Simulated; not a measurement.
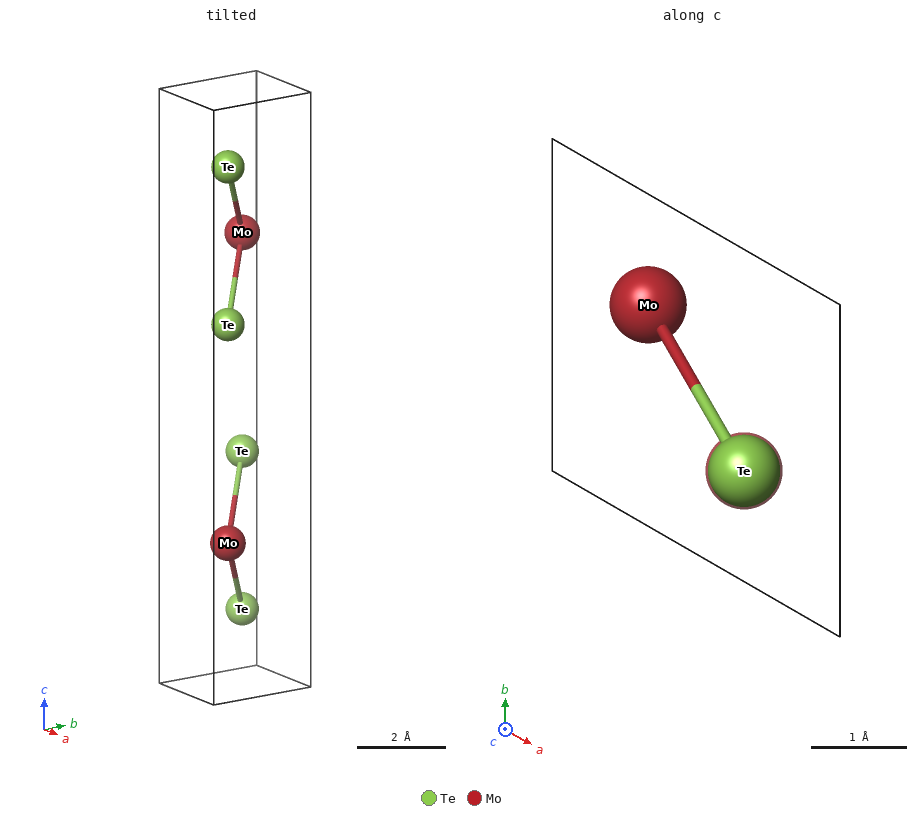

Structure drawing (ball-and-stick), viewed slightly off an axis and along the c axis. One unit cell is framed, with atoms on its boundary repeated.

Te$_{2}$Mo, a = 3.497 Å, b = 3.497 Å, c = 13.702 Å, α = 90.00°, β = 90.00°, γ = 120.00°. Within 0.01 Å the space group is P6_3/mmc (No. 194), primitive hexagonal: 2H molybdenite (MoS₂) type. Starting structure: a structure listed in the Materials Project. Earlier steps of the study may have refined or changed the cell and positions. The program was used for an electronic-structure calculation on it.

This one geometry was computed with an electronic-structure code (DFT, plane waves, PAW) at four levels of theory: r2SCAN, PBEsol, PBE+D3(BJ) with spin-orbit coupling and PBE+D3(BJ).

Question: Which level gives the highest pressure at this volume, and what does that say about its equilibrium volume?

Answer: Highest: r2SCAN (3.1 GPa), which points to the largest equilibrium volume. Lowest, with the smallest volume: PBEsol (-0.5 GPa). Levels within 0.5 GPa of each other can't be told apart.

Question: How does the band gap change with the level of theory?

Answer: PBEsol: a gap of 0.58 eV, indirect; PBE+D3(BJ) with spin-orbit coupling: a gap of 0.58 eV, indirect; PBE+D3(BJ): a gap of 0.60 eV, indirect; r2SCAN: a gap of 0.71 eV, indirect.

Question: Collect the results in a table.

Answer:
| level | cutoff (eV) | k-mesh of the run's cell | gap (eV) | pressure (GPa) |
| --- | --- | --- | --- | --- |
| r2SCAN | 500 | 9×9×2 | 0.71 | 3.1 |
| PBEsol | 420 | 9×9×2 | 0.58 | -0.5 |
| PBE+D3(BJ) with spin-orbit coupling | 420 | 9×9×2 | 0.58 | 0.1 |
| PBE+D3(BJ) | 420 | 9×9×2 | 0.60 | 0.0 |

Gaps are taken on the k-mesh, the band path or extra points of each run.

Wall times with 6 atoms in the input: PBE+D3(BJ) single point, 60 s; PBEsol single point, 64 s; r2SCAN single point, 79 s; PBE+D3(BJ) single point with spin-orbit coupling, 3.3 min. They ran on one thread of Intel Xeon 6975P-C (Granite Rapids). Launch command: `dft run input.yaml --threads 1 --pin off --max-ram 2560MiB --backend cpu --events-out ev --progress --plain --runs-dir out`. This isn't a like-for-like benchmark. The hosts were shared, and the program was a development build.
